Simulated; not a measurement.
The calculation's input:

```
crystal:
  lattice:
    - [3.1466768016, 0.0, 0.0]
    - [-1.5733384008, 5.779199531, 0.0]
    - [0.0, 0.0, 25.9429393316]
  atoms:
    - { symbol: "N", position: [0.895535644, 0.7910712881, 0.2890960004] }
    - { symbol: "N", position: [0.632663303, 0.265326606, 0.3058820792] }
    - { symbol: Ga, position: [0.0450948382, 0.0901896765, 0.3247258195] }
    - { symbol: Al, position: [0.7774701018, 0.5549402036, 0.3403797245] }
    - { symbol: "N", position: [0.2843624287, 0.5687248574, 0.3817270692] }
    - { symbol: "N", position: [0.0214900877, 0.0429801753, 0.3985131479] }
    - { symbol: Ga, position: [0.4339216229, 0.8678432459, 0.4173568883] }
    - { symbol: Al, position: [0.1662968865, 0.3325937729, 0.4330107933] }
    - { symbol: "N", position: [0.6731892134, 0.3463784268, 0.4743581379] }
    - { symbol: "N", position: [0.4103168724, 0.8206337447, 0.4911442167] }
    - { symbol: Ga, position: [0.8227484076, 0.6454968152, 0.509987957] }
    - { symbol: Al, position: [0.5551236711, 0.1102473423, 0.5256418621] }
    - { symbol: "N", position: [0.0620159981, 0.1240319962, 0.5669892067] }
    - { symbol: "N", position: [0.799143657, 0.5982873141, 0.5837752854] }
    - { symbol: Ga, position: [0.2115751923, 0.4231503846, 0.6026190258] }
    - { symbol: Al, position: [0.9439504558, 0.8879009117, 0.6182729308] }
    - { symbol: "N", position: [0.4508427828, 0.9016855656, 0.6596202755] }
    - { symbol: "N", position: [0.1879704417, 0.3759408835, 0.6764063542] }
    - { symbol: Ga, position: [0.600401977, 0.200803954, 0.6952500946] }
    - { symbol: Al, position: [0.3327772405, 0.665554481, 0.7109039996] }
basis:
  ecutwfc: 420
kpoints:
  mp_grid: { grid: [9, 5, 1] }
hamiltonian:
  xc: pbesol
scf:
  occupations: { method: gaussian, width: 0.05 }
output:
  forces: true
  eigenvalues: true
  write_density: true
  write_potential: true
  elf: true
  volumetric_format: npy
relax:
  adjacent_minimum: "off"
  f_tol: 0.02
  max_steps: 60
efield:
  axis: 3
  dipole_correction: true
  ramp_width: 0.04
```

Launched as:

```sh
dft run input.yaml --threads 2 --pin off --max-ram 5120MiB --backend cpu --events-out ev --progress --plain --runs-dir out
```

The fields are those of the run's last geometry, not of the input's.

The calculation used DFT PBEsol, scalar-relativistic, plane waves, PAW.

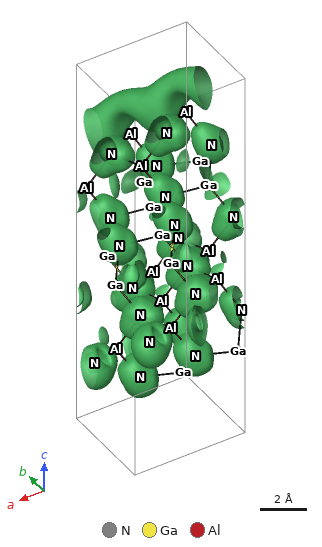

AlGaN₂ (slab). Isosurface of the electron localisation function at 0.75 (green), seen at an oblique angle. Core shells and regions of very low density are left out. Sticks mark near contacts.

What do the ELF domains correspond to?

Answer. At this value the surface marks out ten regions on N in which the atom's valence shell and bonds are merged and channels that run through the cell in one direction, counted in one cell of 20 atoms. Counts are for one cell; the picture repeats the cell along the surface.

Values along some short contacts:
Al–N (1.82 Å): the ELF peaks at about 0.90 between the atoms. Ga–N (1.84 Å): the ELF peaks at about 0.85 in the valence shell of N, 0.6 Å from its nucleus, and is about 0.50 at the midpoint.

Cost: the PBEsol relaxation behind this (20 atoms in its input) took 6.9 min (wall time) on 2 threads of Intel Xeon Platinum 8375C (Ice Lake), with a peak memory of 1.3 GiB. The host was shared with other jobs. The program was a development build.
